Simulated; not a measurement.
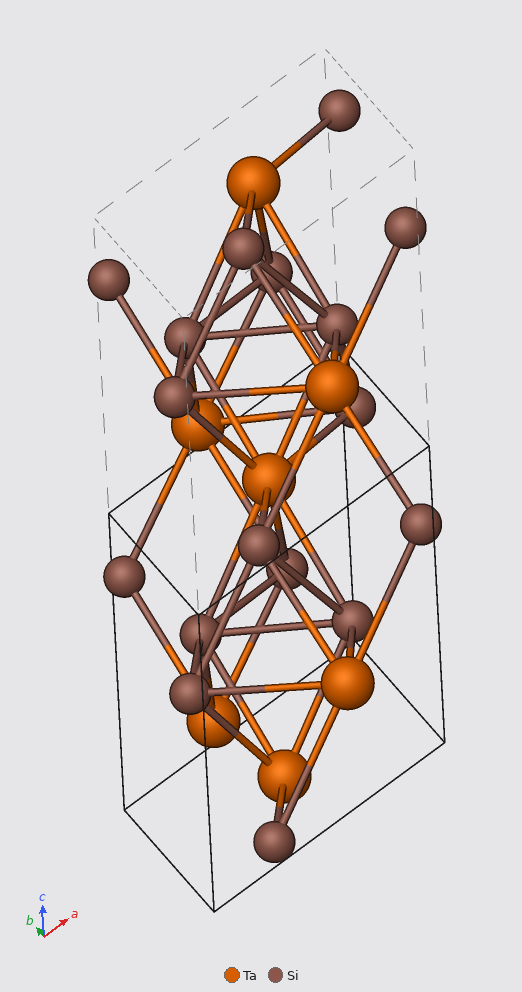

An orthographic ball-and-stick view of the structure, slightly off an axis. One simulation cell is drawn solid; the view covers 1×1×2 cells.

This input was run:
```yaml
crystal:
  lattice:
    - [4.7608595337, 0.0, 0.0]
    - [-2.3804297668, 7.7445234437, 0.0]
    - [2.3804297668, 2.1950140313, 3.4901648997]
  atoms:
    - { symbol: Ta, position: [0.5, 0.5, 0.0] }
    - { symbol: Ta, position: [0.6666666667, 0.1666666667, 0.3333333333] }
    - { symbol: Ta, position: [0.3333333333, 0.8333333333, 0.1666666667] }
    - { symbol: Si, position: [0.1814649154, 0.5, 0.6592675423] }
    - { symbol: Si, position: [0.0073991244, 0.1666666667, 0.6740657911] }
    - { symbol: Si, position: [0.9926008756, 0.8333333333, 0.8481315821] }
    - { symbol: Si, position: [0.8185350846, 0.5, 0.3407324577] }
    - { symbol: Si, position: [0.3259342089, 0.1666666667, 0.9926008756] }
    - { symbol: Si, position: [0.6740657911, 0.8333333333, 0.4852017512] }
basis:
  ecutwfc: 420
kpoints:
  mp_grid: { grid: [8, 5, 10] }
hamiltonian:
  xc: pbesol
scf:
  occupations: { method: gaussian, width: 0.1 }
output:
  forces: true
  stress: true
  eigenvalues: true
```
Run as:
```sh
dft run input.yaml --threads 4 --pin off --max-ram 10240MiB --backend cpu --events-out ev --progress --plain --runs-dir out
```

Electronic-structure method: DFT PBEsol, scalar-relativistic, plane waves, PAW. Parameters: an energy cutoff of 420 eV, k-points on an 8×5×10 grid, Gaussian smearing of 0.1 eV, no spin polarisation.

**What does the calculation say: metal or gapped?**

No gap: in this calculation bands cross the Fermi level.

**State the hydrostatic pressure.**

The computed pressure is 0.0 GPa, close to zero.

The structure comes from a structure based on an entry of the Crystallography Open Database. Earlier steps of the study, as a rule a relaxation of our own, may have changed the cell and positions, so they can lie some per cent off the listed ones. The program was used for an electronic-structure calculation on it.

Timing: a run of the PBEsol single point behind this (9 atoms in its input) took 39 s (wall time) on 4 threads of Intel Xeon at 2.5 GHz (Skylake/Cascade Lake), with a peak memory of 1 GiB. The host was shared, and the program was a development build.
